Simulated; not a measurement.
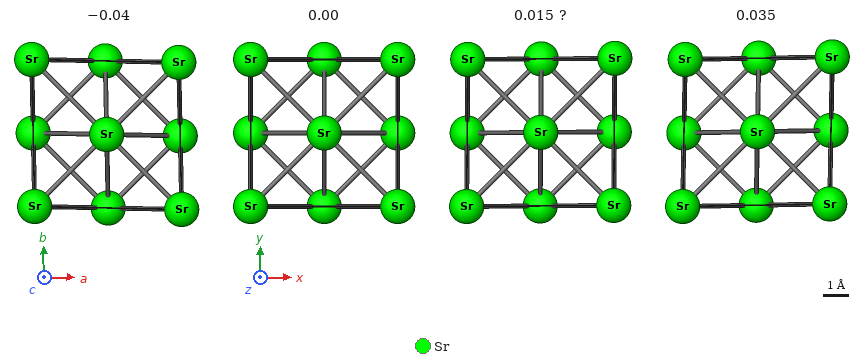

Crystalline Sr (Fm-3m): the cell is strained in shear in the xy plane, with the atoms kept at their fractional coordinates. x, y and z are the Cartesian axes of the input. Style: ball-and-stick. Shown: the conventional cell (4 times the calculation's cell), along the c axis. Lengths and directions refer to the drawn axes.

The calculation used DFT PBEsol, scalar-relativistic, plane waves, PAW. (plane-wave cutoff 420 eV; k-point mesh 10 × 10 × 10; occupations gaussian; smearing width 0.03 eV; no spin polarisation). Energies (free energies at the smearing named) are counted from the cell as listed in its source, which wasn't relaxed.

```tsv
engineering shear strain	energy change (meV/atom)
−0.040	1.33
−0.020	0.21
0.000	0.00
0.005	0.01
0.010	0.04
0.015	?
0.025	0.37
0.030	0.61
0.035	0.93
```

### Estimate the missing energy from the other rows, and compare with the calculation.

A straight line between the two neighbours gives 0.15 meV/atom. A cubic through the four nearest rows (0.005, 0.010, 0.025, 0.030) gives, with Lagrange weights, (−0.3000)(0.01) + (1.0000)(0.04) + (0.5000)(0.37) + (−0.2000)(0.61) = 0.10 meV/atom. The calculation gives 0.10 meV/atom, so the cubic is right to the digits shown and the straight line 0.05 meV/atom too high, as the curve bends upwards here.

The whole profile:

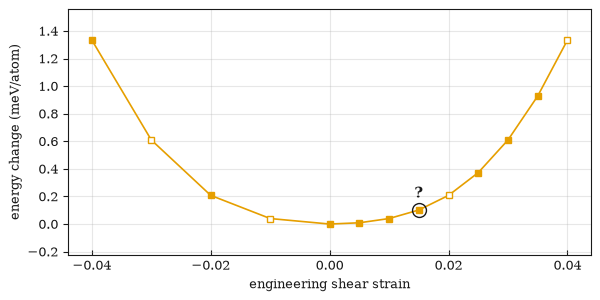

Run times: 9 of the runs behind this (PBEsol single point) needed 1.5 to 2 s of wall time each (median 1.5 s), on one thread of AMD EPYC 9R45 (Zen 5) or Arm Neoverse V2. Launch command: `dft run input.yaml --threads 1 --pin off --max-ram 2560MiB --backend cpu --events-out ev --progress --plain --runs-dir out`. The hosts were shared, and the program was a development build.
